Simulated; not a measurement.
## ScCu$_{2}$: an electron-density study

Space group I4/mmm; the calculation finds a residual pressure of about 3 GPa at this fixed cell. The cell comes from a database of computed structures, not from a measurement.

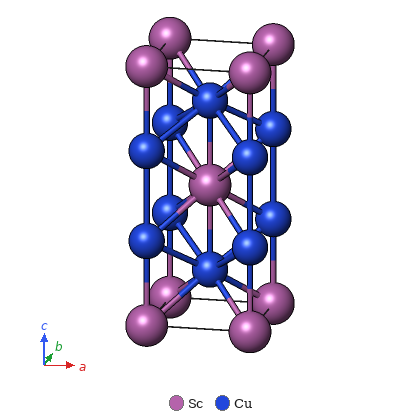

The conventional cell.

Input

```
crystal:
  lattice:
    - [0.0, -3.275864493, 0.0]
    - [3.275864493, 0.0, 0.0]
    - [-1.6379322465, 1.6379322465, 4.1629146676]
  atoms:
    - { symbol: Sc, position: [0.0, 0.0, 0.0] }
    - { symbol: Cu, position: [0.67384456, 0.67384456, 0.34768912] }
    - { symbol: Cu, position: [0.32615544, 0.32615544, 0.65231088] }
basis:
  ecutwfc: 420
  fft_grid_basis: typed
kpoints:
  mp_grid: { grid: [12, 12, 12] }
hamiltonian:
  xc: pbe
  pseudopotentials: { kind: paw }
scf:
  occupations: { method: gaussian, width: 0.05 }
output:
  forces: true
  stress: true
  eigenvalues: true
  bader: true
  write_density: true
  volumetric_format: npy
  elf: true
```

Command:

```sh
dft run input.yaml --threads 1 --pin off --max-ram 2560MiB --backend cpu --events-out ev --progress --plain --runs-dir out
```

The picture shows the conventional cell (a = 3.28 Å, b = 3.28 Å, c = 8.33 Å, α = 90.00°, β = 90.00°, γ = 90.00°).

These are results of an electronic-structure code, DFT PBE, scalar-relativistic, plane waves, PAW, not measurements.

Core electrons are frozen (PAW), so the maps are meaningful between the atoms, not at the nuclei.

## 1. Bonding charge

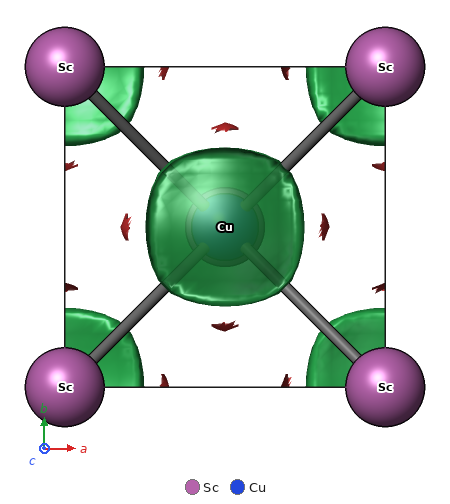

Bonding charge density, ρ(crystal) − Σ ρ(neutral atoms): green surfaces at +0.04 and red ones at −0.04 e/Å³, in the conventional cell seen along the c axis (the regions close to the nuclei are left out). Cores are masked to 1.0 Å (Sc) and 0.9 Å (Cu).

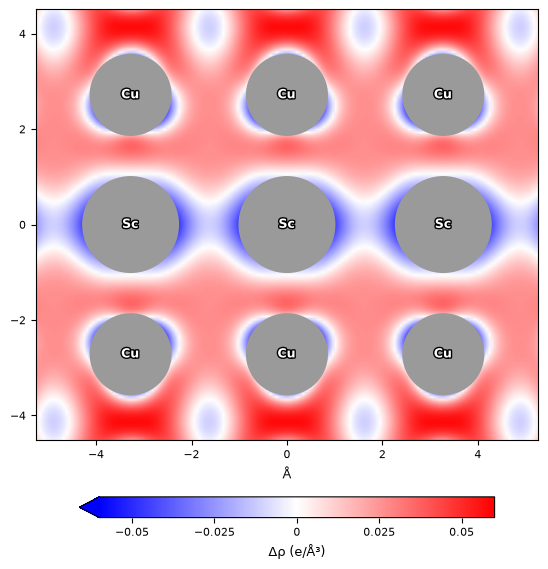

Second picture: a map on the (100) plane of the conventional cell, with grey discs over the atomic cores.

**Read the map: where is density gained and where lost?**

Cu–Cu (2.64 Å): Δρ is +0.03 e/Å³ at the midpoint (this contact isn't in the plane drawn).
- Cu–Sc (2.72 Å): Δρ is +0.02 e/Å³ at the midpoint.
- Sc–Sc (3.28 Å): Δρ is −0.011 e/Å³ at the midpoint.
- Over the whole cell, outside the masked cores, the largest gain, 0.06 e/Å³, lies 1.5 Å from a copper nucleus, and the largest loss lies at the edge of the masked core of Sc.
- The rearranged charge, half the integral of |Δρ|, is about 0.24 e an atom.
- Bader charges: Sc +1.41 and Cu −0.71 e. Among metals such charges hang on how the charge between the atoms is shared out.

## 2. One group of states

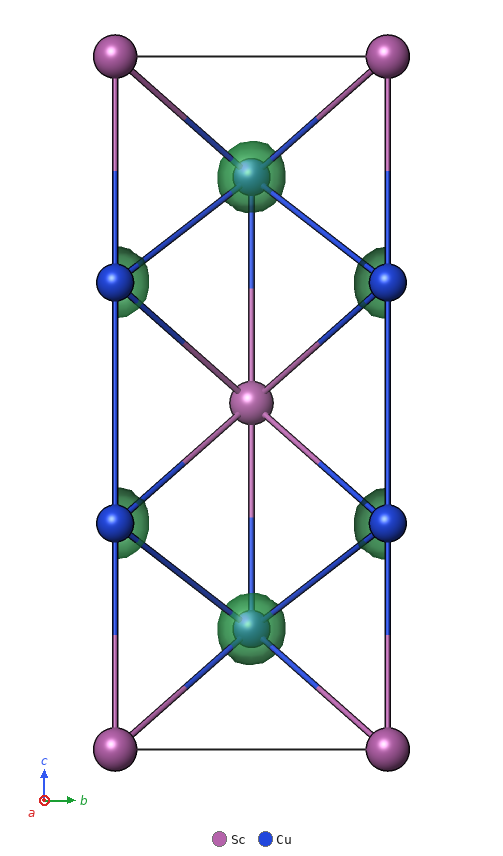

Density of the Kohn–Sham states from −5.2 to −2.6 eV about the Fermi level (the middle third of the occupied valence band), scaled to one electron a cell: green surface at 0.3 1/Å³, in the conventional cell seen along the a axis.

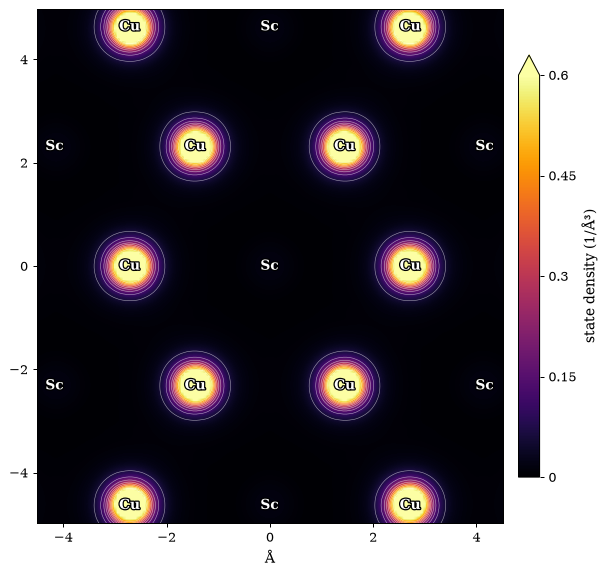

Also shown: a map on the (11̄0) plane of the conventional cell.

**What is the character of these states?**

Projected on a minimal set of atomic orbitals (Löwdin), they are Cu 3d (90 %).
- In space (atomic cells sized by Bader volumes) the density divides as Cu about 95 % and Sc little.
- Little of the density lies between the atoms' surroundings.

## 3. Another level of theory

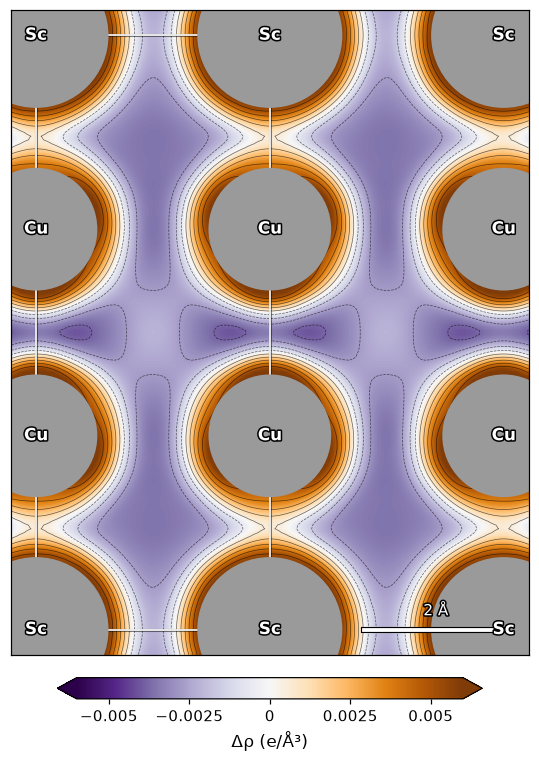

ScCu$_{2}$: difference of two self-consistent densities at the same geometry, ρ(LDA) − ρ(PBE), on the (100) plane of the conventional cell. Grey discs cover the cores, where the PAW densities can't be compared. Cores are masked to 1.0 Å (Sc) and 0.9 Å (Cu).

Both runs: unnamed code, scalar-relativistic, plane waves and PAW, same cutoff, k-points and PAW files (made with PBE).

**What differs between the two levels of theory?**

Against PBE, and outside the masked cores, the largest gain lies at the edge of the masked core of Cu, and the largest loss, 0.004 e/Å³, lies 1.5 Å from a copper nucleus and 2.0 Å from a scandium one.
Bader charges are Sc +1.41 and Cu −0.71 e with PBE and Sc +1.35 and Cu −0.68 e with LDA. Among metals such charges hang on how the charge between the atoms is shared out.
At this volume the pressure is 3 GPa with PBE and −7 GPa with LDA.

## 4. Change of volume

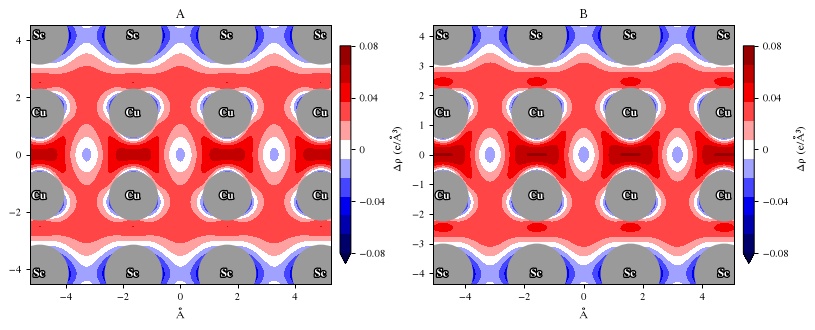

ScCu$_{2}$: deformation density on the (010) plane of the conventional cell at two volumes, with the same fractional coordinates and one colour scale. Grey discs cover the cores. Panel B has 90 % of the volume of panel A.

**How do bonds, bonding charge and pressure respond to this change of volume?**

From A to B, Cu–Sc goes from 2.72 to 2.62 Å, and Δρ at its midpoint from +0.02 to +0.03 e/Å³.
- The pressure is 3 GPa in A and 18 GPa in B.
- The rearranged charge is 0.24 e an atom in A and 0.25 e in B.

## 5. Moving an atom

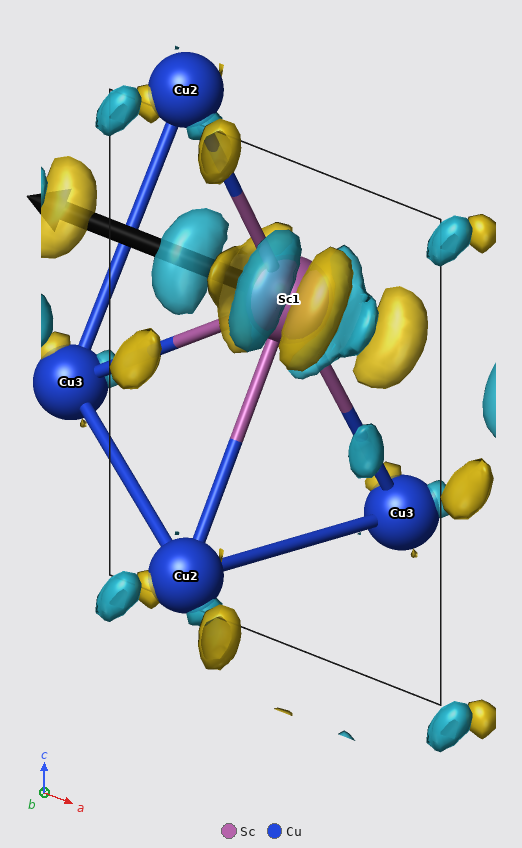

Sc1 was moved by 0.05 Å along [−1 0 0] in the axes of the cell drawn (arrow, not to scale). Change of the density less the rigid motion of the neutral atom's own density: yellow surfaces at +0.003 and cyan ones at −0.003 e/Å³, in the cell of the calculation (origin moved) seen along the b axis.

**Describe the electronic response.**

About 0.02 e is rearranged in the cell. Outside the cores the largest gain lies at the edge of the masked core of Sc, and the largest loss lies there too, on other sides.

**How much does the computed force on the atom change?**

The force on it changes by 0.30 eV/Å along the move, against it: a stiffness of about 6.1 eV/Å² for this sublattice shift.

## 6. Putting it together

LDA binds more tightly than PBE and wants a smaller cell, which shows in its lower pressure at this volume. The two pressures give a mean stiffness −ΔP/Δln V of about 143 GPa over this range, with the atoms held at their fractional positions.

Timing: 5 timed runs behind this (inputs of 3 atoms) took 18 to 91 s of wall time each (median 57 s), on one thread of Arm Neoverse N1. The hosts were shared, so the times are rough. The program was a development build.
